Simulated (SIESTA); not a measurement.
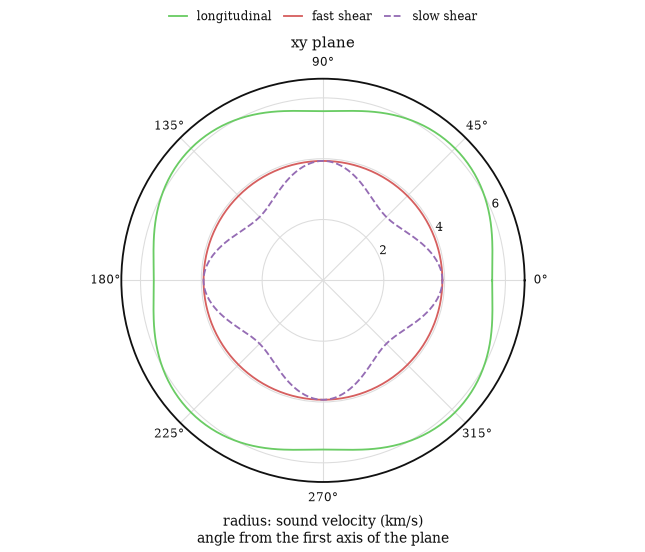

The picture above shows the sound velocities against the direction of travel in the xy plane, from the elastic constants and the density for AlAs, space group F-43m (No. 216).

Starting cell:
```
CELL_PARAMETERS angstrom
0.00051 2.88068 2.88068
2.88068 0.00051 2.88068
2.88068 2.88068 0.00051
ATOMIC_POSITIONS crystal
As 0.75001 0.75001 0.75001
Al 0.99999 0.99999 0.99999
```

How it was computed, with SIESTA 5.4.2: DFT in numerical atomic orbitals with pseudopotentials, no spin polarisation; elastic constants in Voigt order on the axes of the given cell. Level: PBE.

- k mesh: 6×6×6
- occupations: Fermi–Dirac
- smearing width: 0.05 eV
- potentials: PseudoDojo 0.4 standard NC
- program settings: basis DZP, mesh cutoff 500 Ry

**How fast does sound travel along the Cartesian axes?**

Along x the longitudinal wave runs at 5.56 km/s and the transverse ones at 3.93 and 3.93 km/s, the same along y and z; along x + y they run at 6.14, 3.93 and 2.95 km/s (density 3.54 g/cm³).

The computed values:

Stiffness matrix C (GPa), Voigt order:
|  | xx | yy | zz | yz | xz | xy |
| --- | --- | --- | --- | --- | --- | --- |
| xx | 109.6 | 48.1 | 48.1 | 0.0 | 0.0 | 0.0 |
| yy | 48.1 | 109.6 | 48.1 | 0.0 | 0.0 | 0.0 |
| zz | 48.1 | 48.1 | 109.6 | 0.0 | 0.0 | 0.0 |
| yz | 0.0 | 0.0 | 0.0 | 54.6 | 0.0 | 0.0 |
| xz | 0.0 | 0.0 | 0.0 | 0.0 | 54.6 | 0.0 |
| xy | 0.0 | 0.0 | 0.0 | 0.0 | 0.0 | 54.6 |

Wall-clock times with 2 atoms in the input: PBE relaxation (11 runs), 36 to 91 s each; PBE elastic-constant run, 13 min. They ran on one thread of Arm Neoverse V1. This isn't a like-for-like benchmark. The hosts were shared with other jobs, which can slow a run.
